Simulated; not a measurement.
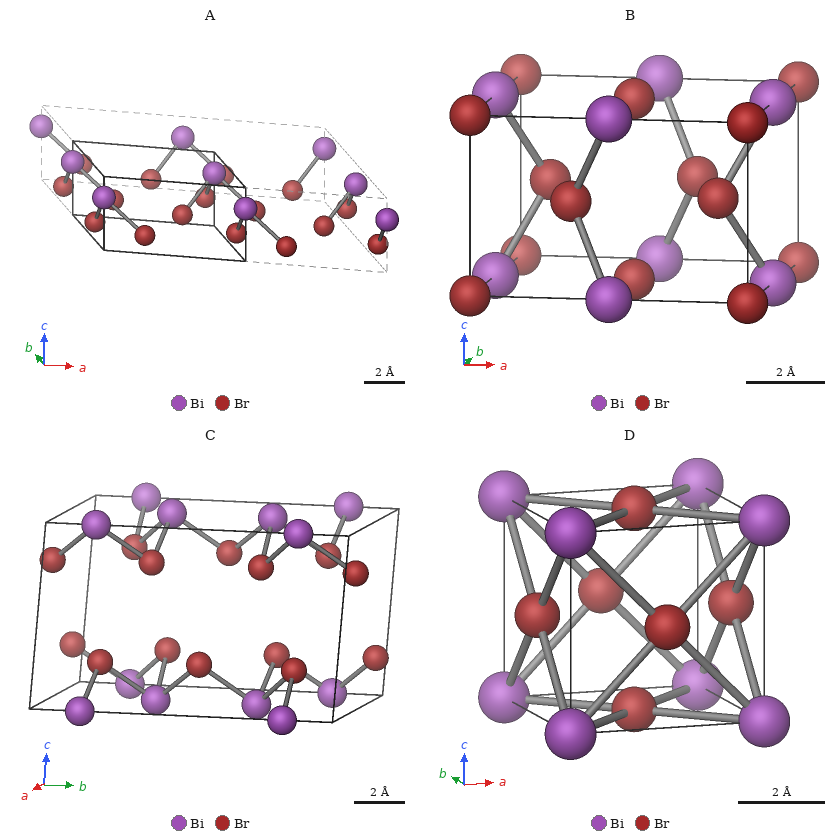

Four structures of BiBr3, each relaxed to rest (conventional cells in solid outline, small ones repeated, each panel with its own scale). Method: DFT PBE, scalar-relativistic, plane waves, PAW, without spin polarisation.

Question: Name the structure in each panel.

Answer: A: 4 atoms a cell on a primitive hexagonal lattice, P31m; B: 8 atoms a cell on a primitive tetragonal lattice, P4/mbm; C: 16 atoms a cell on a base-centred monoclinic lattice, C2/m; D: Cu₃Au (L1₂) type, Pm-3m.

Question: Rank them by energy, lowest first.

Answer: C, then A (+69 meV/atom), B (+470 meV/atom) and D (+755 meV/atom), energies at zero smearing.

Question: Collect the results in a table.

Answer:
| panel | structure | E − E(lowest) (meV/atom) | volume (Å³/atom) | gap (eV) |
| --- | --- | --- | --- | --- |
| C | C2/m | 0 | 43.4 | 2.89 |
| A | P31m | 69 | 48.3 | 3.11 |
| B | P4/mbm | 470 | 31.2 | metal |
| D | Pm-3m | 755 | 27.1 | metal |

Some of these may be structure types tried for this composition rather than known phases, and the most stable form need not be among them. Gaps are taken on the k-mesh, the band path or extra points of each run.

Time and hardware: 4 timed runs behind this (PBE cell relaxation; inputs of 4 to 8 atoms) needed 27 s to 3 min of wall time each, on one thread of various Arm Neoverse and Intel Xeon processors. The hosts were shared, so the times are rough. The program was a development build.
